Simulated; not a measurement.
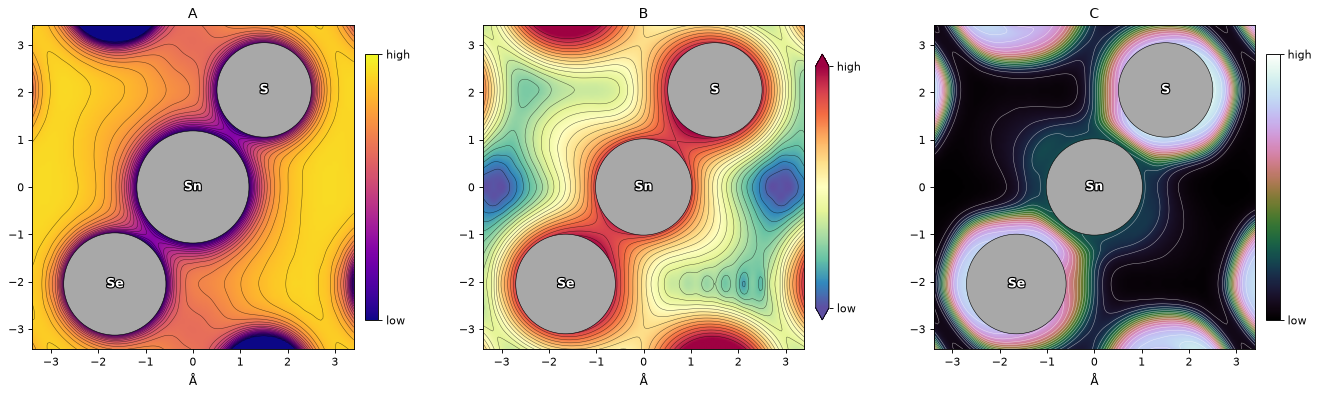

SnSeS: 3 fields on the (110) plane of the conventional cell, with unlabelled colour scales. Grey discs cover the atomic cores.

Space group P3m1; a structure from a database of computed crystals, not necessarily the ambient phase; started from the database structure prototype, which need not be the ambient phase; changed on purpose from its base cell (biaxial xy strain -5.1%); computed pressure about 7 GPa in this cell.

Computed with DFT, HSE06, plane waves, PAW.

Q: Which field does each panel show? The fields are: electron localisation function, electrostatic potential energy of an electron and valence pseudo-density.

A: Panel A: electrostatic potential energy of an electron (low next to the atoms, rising into the space between them). Panel B: valence pseudo-density. Panel C: electron localisation function. From the grid: Sn–S (2.54 Å): ρ at the midpoint is about 0.47 e/Å³; the ELF peaks at about 0.85 in the valence shell of S, 0.9 Å from its nucleus, and is about 0.55 at the midpoint. Sn–Se (2.63 Å): ρ at the midpoint is about 0.45 e/Å³; the ELF is about 0.60 at the midpoint.

Time and hardware: the HSE06 single point behind this (3 atoms in its input) took 58 s of wall time on 4 threads of Arm Neoverse V1, with a peak memory of 2.1 GiB. The command was `dft run input.yaml --threads 4 --pin off --max-ram 4608MiB --backend cpu --events-out ev --progress --plain --runs-dir out`. The host was shared, so the time is rough. The program was a development build.
